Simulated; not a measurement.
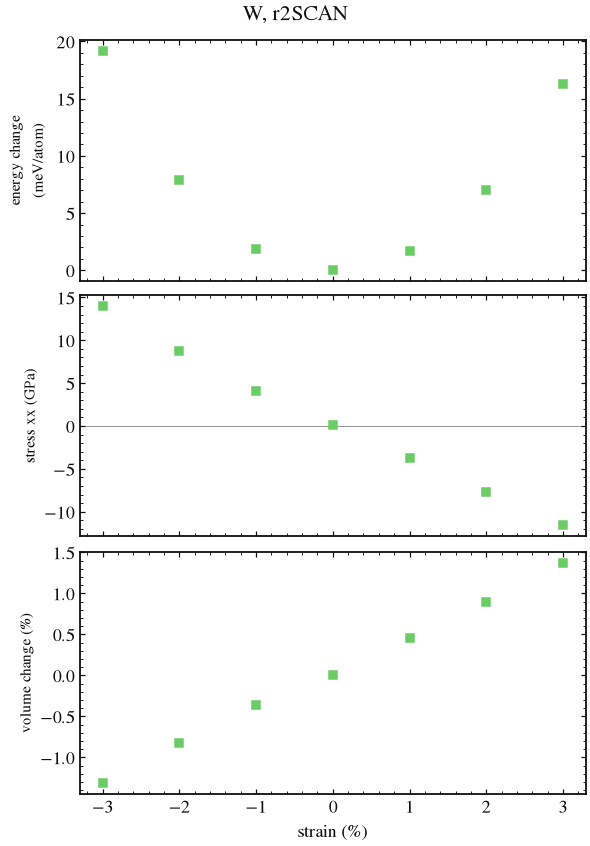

The plot gives the computed energy change, stress xx and volume change against strain for W, space group Im-3m (No. 229).

Cell as given: a = 3.168 Å, b = 3.168 Å, c = 3.168 Å, α = 90.00°, β = 90.00°, γ = 90.00°; 2 atoms.

How it was computed, with an electronic-structure code: energy, stress and cell of a relaxed crystal along a series of strains, atoms and what the cell freedom names relaxed within the symmetry; stress is positive in compression; plane waves with PAW datasets, Γ-centred k mesh; energies extrapolated to zero smearing. Level: r2SCAN, no spin polarisation.

```json
{"setting": "wave cutoff", "value": "500 eV"}
{"setting": "k mesh", "value": "16×16×16"}
{"setting": "occupations", "value": "Gaussian"}
{"setting": "smearing width", "value": "0.1 eV"}
{"setting": "strain kind", "value": "uniaxial along a"}
{"setting": "cell freedom", "value": "lengths b and c free, angles held"}
```

Tabulate the plotted points.

```
strain (%)  energy change (meV/atom)  stress xx (GPa)  volume change (%)
        -3                     19.20            14.03              -1.31
        -2                      7.91             8.71              -0.82
        -1                      1.85             4.04              -0.36
         0                      0.00             0.17               0.00
         1                      1.66            -3.72               0.46
         2                      7.00            -7.66               0.90
         3                     16.30           -11.60               1.37
```

Keep in mind: given cell holds a small stress on this mesh.

Wall time of the runs with 2 atoms in the input: r2SCAN single point, 8.4 s; r2SCAN cell relaxation (6 runs), 86 to 88 s each. They ran on one thread of Arm Neoverse V2. Launch command: `dft run input.yaml --threads 1 --pin off --max-ram 2560MiB --backend cpu --events-out ev --progress --plain --runs-dir out`. This isn't a like-for-like benchmark. The hosts were shared, so the times are rough. The program was a development build.
